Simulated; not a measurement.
# Al16BiN14: geometry relaxation (part 4 of 4)

Continued. System: Al16BiN14 (defect cell, 31 atoms in the cell). Method: DFT PBE, scalar-relativistic, plane waves, PAW, spin-polarised; cutoff 420 eV, 2×2×2 k-mesh, Gaussian smearing of 0.02 eV, collinear spins. The structure derives from a Materials Project entry. It belongs to a series of runs on one base structure; here: Bi on a N site beside a N vacancy, charge +0, atoms relaxed.

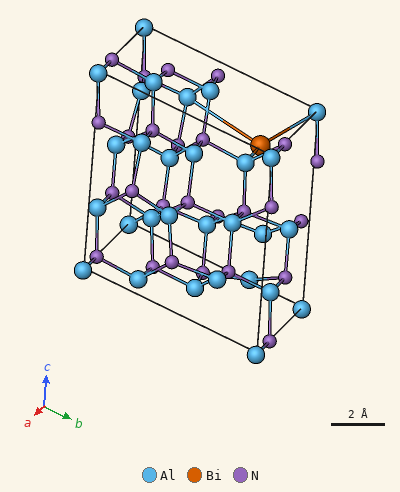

Figure 1. The geometry at step 8 of the log (ball-and-stick view of the cell of the calculation, seen slightly off an axis).

Trajectory as extended XYZ, continued
```
31
Lattice="-4.4032 -4.4032 4.4032 4.4032 -4.4032 -4.4032 4.4032 4.4032 4.4032" Properties=species:S:1:pos:R:3:forces:R:3 step=7 energy=-26401.34783
Al    2.5085    1.9306    4.1161   -0.0091   0.0356   0.0343
Al   -0.0749   -0.0339   -0.0482   -0.0140  -0.0051   0.0296
Al    4.1649   -2.4399    2.4648   -0.0290  -0.0290   0.0477
Al    2.5849   -4.0199   -1.8076   -0.0475  -0.0475  -0.0200
Al    4.4159   -2.1889   -2.0711    0.0369   0.0369  -0.0128
Al   -2.2680   -2.1697    4.4100   -0.0068   0.0228  -0.0403
Al    0.0749   -0.0155    4.4695    0.0085   0.0010   0.0133
Al    4.4812    2.1314    2.1287    0.0077  -0.0275  -0.0083
Al    2.1677   -2.2765    4.3550   -0.0051  -0.0140   0.0296
Al    0.0319   -4.4695    0.0068    0.0228  -0.0068  -0.0403
Al    2.1861   -2.1267    0.0664    0.0010   0.0085   0.0133
Al    4.1322    0.3069   -0.2870    0.0356  -0.0091   0.0343
Al    2.1532   -4.4516    2.2014    0.0026   0.0026   0.0213
Al   -2.2373   -4.4120    2.1458    0.0060   0.0203  -0.0121
Al   -0.0702   -2.1235    2.1287   -0.0275   0.0077  -0.0083
Al    2.1927   -0.0357    2.1458    0.0203   0.0060  -0.0121
Bi    5.6342   -0.9706    1.1172    0.0535   0.0535  -0.0520
N     3.2238   -1.0873    3.3562    0.0259   0.0180  -0.0304
N     1.0815   -3.2224   -0.9683   -0.0126  -0.0111   0.0235
N     3.2093   -1.0581   -1.1332    0.0026  -0.0305   0.0193
N     1.0446   -5.5602    1.1318   -0.0127  -0.0127  -0.0033
N     3.2479   -3.3569    1.1003    0.0037   0.0037  -0.0107
N     3.3957    3.2550    3.1442   -0.0184   0.0062  -0.0292
N     1.1621   -1.1711    5.4909   -0.0081   0.0239  -0.0102
N    -1.0365   -3.3928    1.0916   -0.0443   0.0014   0.0254
N     1.0305   -1.0395    1.0877    0.0239  -0.0081  -0.0102
N     3.2119    1.1651    1.0916    0.0014  -0.0443   0.0254
N     1.0535   -3.2091    3.1442    0.0062  -0.0184  -0.0292
N    -3.2889   -3.3809    3.3562    0.0180   0.0259  -0.0304
N    -1.0208   -1.1201    3.4349   -0.0111  -0.0126   0.0235
N     1.1435    1.0077    3.2700   -0.0305   0.0026   0.0193
31
Lattice="-4.4032 -4.4032 4.4032 4.4032 -4.4032 -4.4032 4.4032 4.4032 4.4032" Properties=species:S:1:pos:R:3:forces:R:3 step=8 energy=-26401.34919
Al    2.5076    1.9334    4.1171    0.0161  -0.0117  -0.0148
Al   -0.0775   -0.0332   -0.0483    0.0057   0.0086   0.0007
Al    4.1662   -2.4386    2.4642   -0.0052  -0.0052   0.0058
Al    2.5830   -4.0218   -1.8014   -0.0005  -0.0005   0.0067
Al    4.4178   -2.1869   -2.0714   -0.0006  -0.0006  -0.0081
Al   -2.2684   -2.1709    4.4085   -0.0002  -0.0008  -0.0013
Al    0.0759   -0.0159    4.4718    0.0029  -0.0005   0.0077
Al    4.4823    2.1277    2.1274   -0.0054   0.0006   0.0020
Al    2.1684   -2.2791    4.3549    0.0086   0.0057   0.0007
Al    0.0307   -4.4699    0.0053   -0.0008  -0.0002  -0.0013
Al    2.1857   -2.1257    0.0686   -0.0005   0.0029   0.0077
Al    4.1350    0.3060   -0.2861   -0.0117   0.0161  -0.0148
Al    2.1538   -4.4510    2.1996    0.0034   0.0034  -0.0009
Al   -2.2365   -4.4136    2.1467    0.0014   0.0025  -0.0028
Al   -0.0738   -2.1225    2.1274    0.0006  -0.0054   0.0020
Al    2.1912   -0.0349    2.1467    0.0025   0.0014  -0.0028
Bi    5.6406   -0.9641    1.1152   -0.0029  -0.0029   0.0088
N     3.2247   -1.0866    3.3532    0.0016   0.0021  -0.0012
N     1.0803   -3.2223   -0.9641    0.0002  -0.0020  -0.0053
N     3.2103   -1.0603   -1.1308    0.0089   0.0045   0.0043
N     1.0442   -5.5606    1.1299   -0.0011  -0.0011   0.0023
N     3.2496   -3.3552    1.0995   -0.0024  -0.0024   0.0003
N     3.3955    3.2548    3.1397   -0.0035  -0.0113   0.0034
N     1.1630   -1.1717    5.4907    0.0034  -0.0103  -0.0014
N    -1.0402   -3.3938    1.0920   -0.0122   0.0088   0.0012
N     1.0298   -1.0386    1.0875   -0.0103   0.0034  -0.0014
N     3.2110    1.1614    1.0920    0.0088  -0.0122   0.0012
N     1.0532   -3.2093    3.1397   -0.0113  -0.0035   0.0034
N    -3.2882   -3.3801    3.3532    0.0021   0.0016  -0.0012
N    -1.0207   -1.1213    3.4390   -0.0020   0.0002  -0.0053
N     1.1413    1.0087    3.2724    0.0045   0.0089   0.0043
```

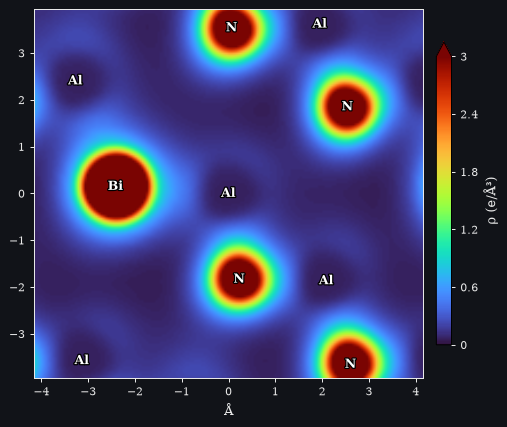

Figure 2. Valence charge density (pseudo) on the (100) plane of the calculation cell. Atoms in the plane: Al, Bi and N. Al–N (1.85 Å): the density is about 0.73 e/Å³ at the midpoint. Al–Bi (2.41 Å): ρ is about 0.6 e/Å³ halfway. Al–N (1.87 Å): ρ is about 0.71 e/Å³ halfway. Away from the nuclei the density in this plane falls to 0.05 e/Å³ at its lowest. The plotted fields are those of the smooth pseudo-waves, so they aren't physical inside the PAW spheres.

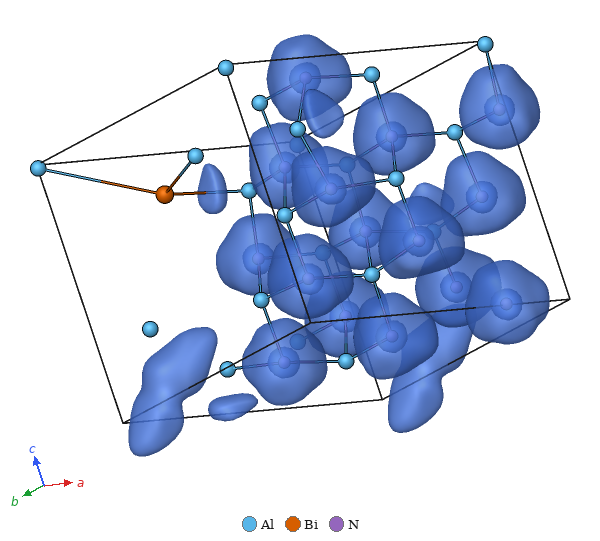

Figure 3. Isosurface of the ELF at 0.65 (blue), seen at an oblique angle. Only the valence region is drawn (cores and ρ < 0.01 e/Å³ removed). Sticks mark near contacts. The outline is the calculation cell. Profiles from the grid: Al–N (1.85 Å): the ELF is about 0.85 at the midpoint.

Results in brief

- outcome: converged
- electrons treated: 133
- free energy: −26401.3492 eV
- Fermi energy: 10.259 eV
- gap on the k-point mesh: none (metallic)
- net moment of the cell: 0.00 μB
- integrated absolute moment: 0.00 μB
- final volume: 341.47 Å³
- largest force (length of the vector) at the end: 0.025 eV/Å
- wall time: 74 s (CPU time 4.8 min)
- peak memory: 1 GiB

The program warns: starting moments were lost or changed. Spin–orbit coupling is left out, which matters for Bi. The k-point mesh may be coarse for a cell of this size, so the results may not be converged.

Hardware used: 4 threads of Arm Neoverse V2. The host was shared, and the program was a development build.
